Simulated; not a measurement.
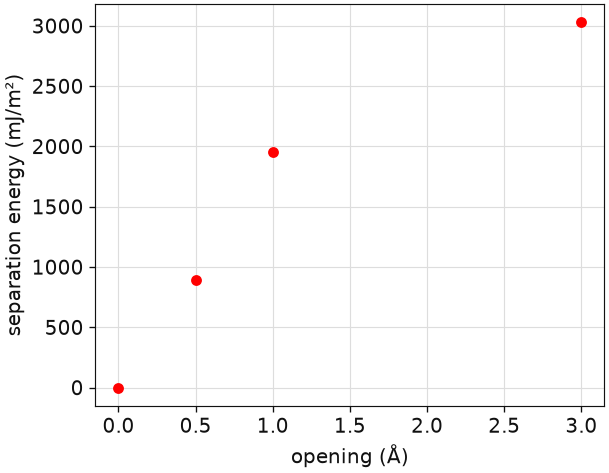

The plot gives the computed separation energy against opening.

Calculation: rigid opening of a crystal across a plane by lengthening cell vector c along the normal, one cut a cell, unrelaxed, by plane-wave density functional theory with PAW datasets, free energies less that of the undisturbed cell, pressure positive in compression; scalar-relativistic. Level: r2SCAN, no spin polarisation.

For which of these solids was it computed?
A. Ti₂O, P-3m1 (No. 164), 12.1 Å³/atom
B. HfO₂, Fm-3m (No. 225), 10.8 Å³/atom
C. MoP₄, C2/c (No. 15), 16.3 Å³/atom

Answer. C, MoP₄: separation energy from 0.0 mJ/m² to 3029.8 mJ/m². The others give: Ti₂O, separation energy from 0.0 mJ/m² to 6518.8 mJ/m²; HfO₂, separation energy from 0.0 mJ/m² to 2303.5 mJ/m².

For HfO₂, limits of the calculation: odd k mesh can miss points on the zone edge.

For Ti₂O, limits of the calculation: no spin polarisation, a magnetic state may lie lower.

Run times: 25 of the runs behind this (r2SCAN single point; inputs of 6 to 20 atoms) took 11 s to 4.8 min of wall time each (median 20 s), on 2 threads of Intel Xeon at 2.7 GHz or virtual AMD Turin (Zen 5). The hosts were shared with other jobs. The program was a development build.
